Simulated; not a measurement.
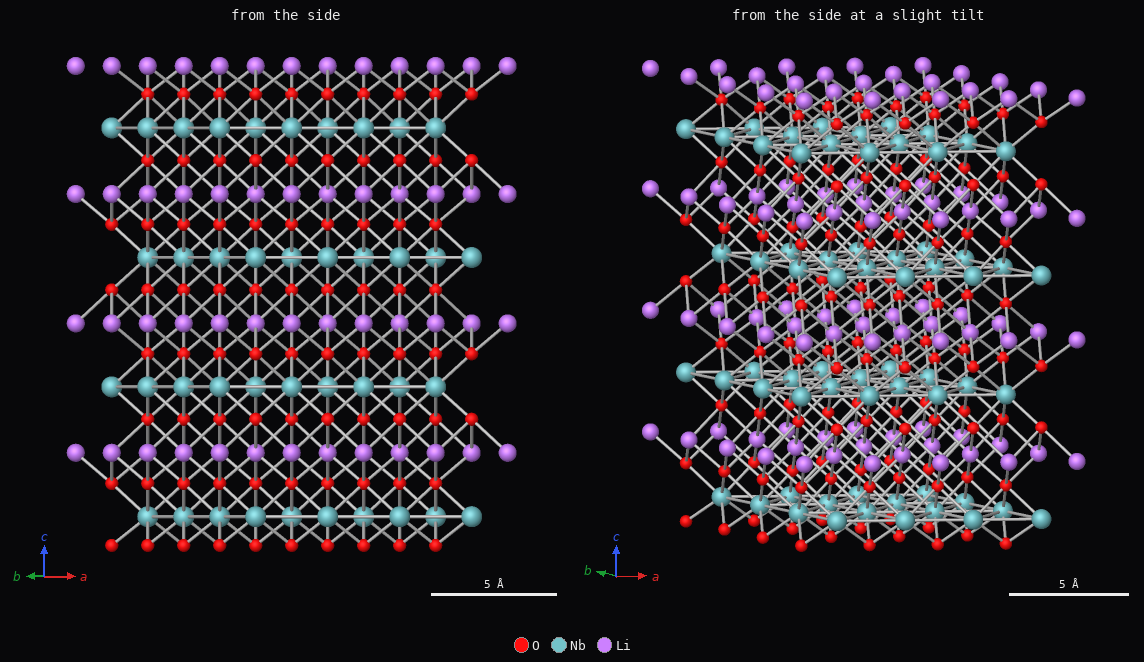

A ball-and-stick picture of a periodic slab, seen from the side and from the side at a slight tilt. The surface normal points up in side views; the vacuum is left out. 4×4 cells are drawn in the plane, with atoms at the edges repeated.

The cell holds 4 Li, 4 Nb, 8 O. The slab was cut from bulk LiNbO2 (P6_3/mmc).

Q: Give the termination of both faces.

A: The top face ends in Li, the bottom face in O. The faces differ, so the slab can carry a dipole.

Q: How far apart are the outermost atoms along the normal?

A: About 19 Å from the lowest to the highest atom.

Q: On which plane does the slab lie?

A: (0 0 1).

The initial geometry was a structure based on an entry of the Crystallography Open Database, from which, or from its relaxed cell, a slab was cut. The atoms were relaxed in a fixed cell with DFT PBEsol, scalar-relativistic, plane waves, PAW.

Cost: the PBEsol relaxation behind this (16 atoms in its input) needed 1.8 min (wall time) on 2 threads of Intel Xeon Platinum 8488C (Sapphire Rapids), with a peak memory of 0.7 GiB. The host was shared with other jobs. The program was a development build.
